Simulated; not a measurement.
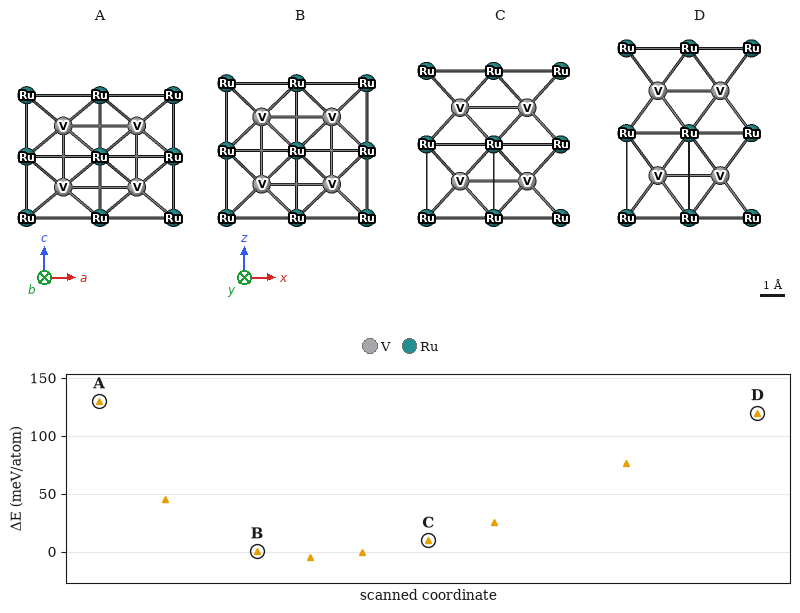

A scan of a crystal of VRu (P4/mmm) along one coordinate. x, y and z are the Cartesian axes of the input. The picture is a ball-and-stick view of the cell of the calculation, repeated 2 × 2 × 2 with one cell outlined, seen along the b axis.

Method: DFT PBEsol, scalar-relativistic, plane waves, PAW. (plane-wave cutoff 420 eV; k-point mesh 18 × 18 × 18; occupations gaussian; smearing width 0.15 eV; no spin polarisation). Energies (free energies at the smearing named) are counted from the cell as listed in its source, which wasn't relaxed.

> What is being scanned?

The ratio of the cell's length along z to its lengths across, counted as 1 for the reference, is changed at fixed volume (a c/a path), with the atoms kept at their fractional coordinates. In the frames the relative ratio is 0.80 (A), 0.92 (B), 1.05 (C), 1.30 (D). Of the computed points the lowest is at the relative ratio 0.96, −4.6 meV/atom. The unrelaxed reference is under a pressure of −7.8 GPa. The distortion keeps the space group P4/mmm. At the relative ratio 1.30 the cell of the drawing goes a 2.960 → 2.712 Å, b 2.960 → 2.712 Å, c 3.090 → 3.681 Å.

Time and hardware: 9 of the runs behind this (PBEsol single point; inputs of 2 atoms) took 6.5 to 8.9 s of wall time each (median 6.7 s), on one thread (processor not recorded). Launch command: `dft run input.yaml --threads 1 --pin off --max-ram 1228MiB --backend cpu --events-out ev --progress --plain --runs-dir out`. The program was a development build.
